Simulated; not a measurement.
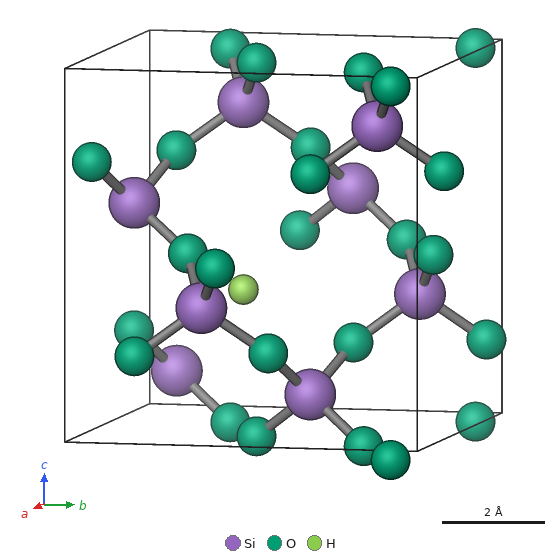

Shown here is a ball-and-stick view of the crystal, taken slightly off an axis. The frame is the supercell; atoms at its boundary are shown with their periodic copies. The host is SiO$_{2}$, in a cell of 24 sites, and the cell is neutral.

What defect is present?

An interstitial hydrogen atom. It has no bonds drawn to it.

Electronic-structure method: unnamed code, DFT PBE, scalar-relativistic, plane waves, PAW. Parameters: 420 eV cutoff, a 2×2×2 sampling of the Brillouin zone, Gaussian smearing of 0.02 eV, collinear spins.

Does the defect carry a magnetic moment?

Yes, a net moment of 1.0 μB per cell in this solution.

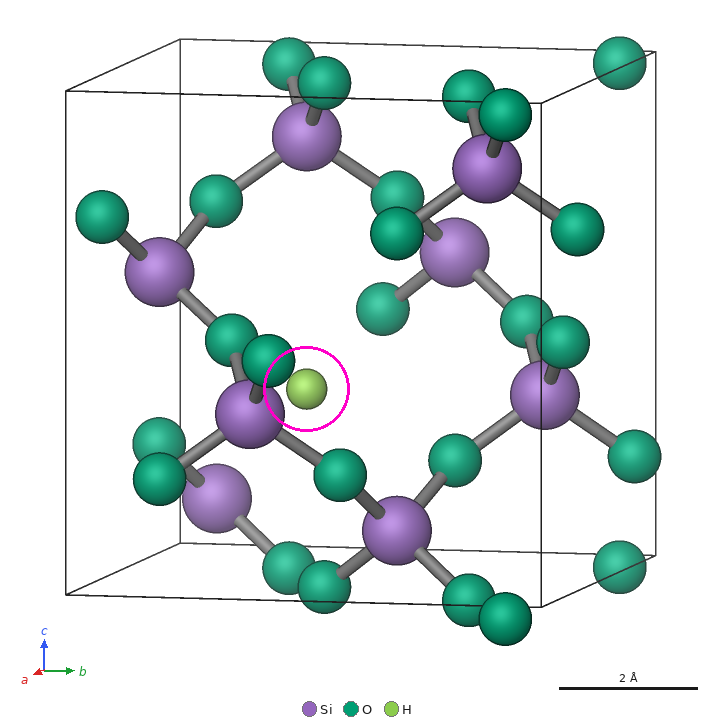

The same cell with a ring at the defect's site.

The atoms were relaxed in the host's cell with DFT PBE, scalar-relativistic, plane waves, PAW.

Cost: the PBE relaxation behind this (25 atoms in its input) needed 44 s on 8 threads of Arm Neoverse V1, with a peak memory of 1.4 GiB. The machine was shared, so the time is rough. The program was a development build.
